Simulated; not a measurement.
System: vacancy (removed W) in WS₂.

Structure:
```
CELL_PARAMETERS angstrom
1.59390 0.92020 7.47440
-1.59390 0.92020 7.47440
0.00000 -1.84040 7.47440
ATOMIC_POSITIONS crystal
W 0.00070 0.00070 0.00070
S 0.40410 0.40410 0.40410
S 0.26390 0.26390 0.26390
```

Calculation: charge states of a point defect in a periodic supercell, each relaxed, energies over the elements' standard states with the Fermi level at the host's valence band top, point-charge and potential alignment terms added, no band filling term, levels over that top; plane waves with PAW datasets; energies extrapolated to zero smearing. Level: PBE, allowed.

host atoms in supercell 48; wave cutoff 420 eV; k mesh 2×2×2; occupations Gaussian; smearing width 0.01 eV; k shift (0, 0, 0) (mesh steps); start displacement 0 Å; defect kind vacancy; removed element W; added element none; defect place (0.0007, 0.0007, 0.0007) (fraction of the host cell vector); host gap 1.635 eV; static dielectric xx yy zz (11.59, 11.59, 3.21).

What does the calculation give for the formation energy of each charge state against the Fermi level?

The stable charge changes at 0.65 eV (0/−1) and 1.20 eV (−1/−2) above the valence band top. Of the charges run, the lowest is 0 at the valence band top, −1 at mid-gap and −2 at the conduction band bottom, 1.64 eV higher. With the Fermi level at mid-gap the formation energy is 6.4 eV against the elements' standard states.

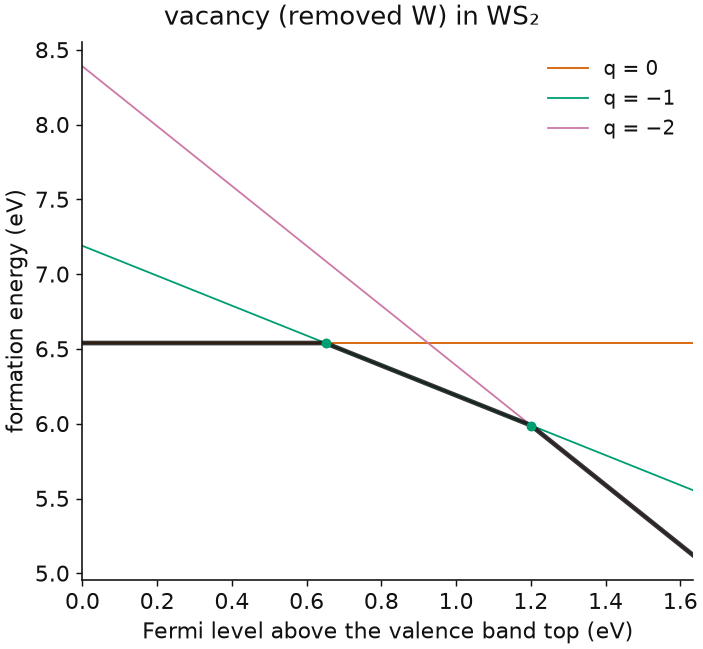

The thick line follows the lowest charge state; the axis spans the host's computed gap.

Keep in mind: a crossing between the sampled k points may be missed; the gap is small or closes, and spin-orbit coupling could change it; charged cell in a neutralising background; coarse k mesh; narrow smearing for a metal; small supercell; starting moments lost; symmetry that the supercell leaves at the site kept.

Wall-clock times: PBE single point (48 atoms), 35 s on 4 threads of Intel Xeon at 2.5 GHz (Skylake/Cascade Lake); PBE relaxation (3 runs, 47 atoms), 2.7 to 4.2 min each on 4 threads of Intel Xeon Platinum 8488C (Sapphire Rapids). Launch command: `dft run input.yaml --threads 4 --pin off --max-ram 10240MiB --backend cpu --events-out ev --progress --plain --runs-dir out`. Each time covers all that its run computed. The machines were shared, so the times are rough. The program was a development build.
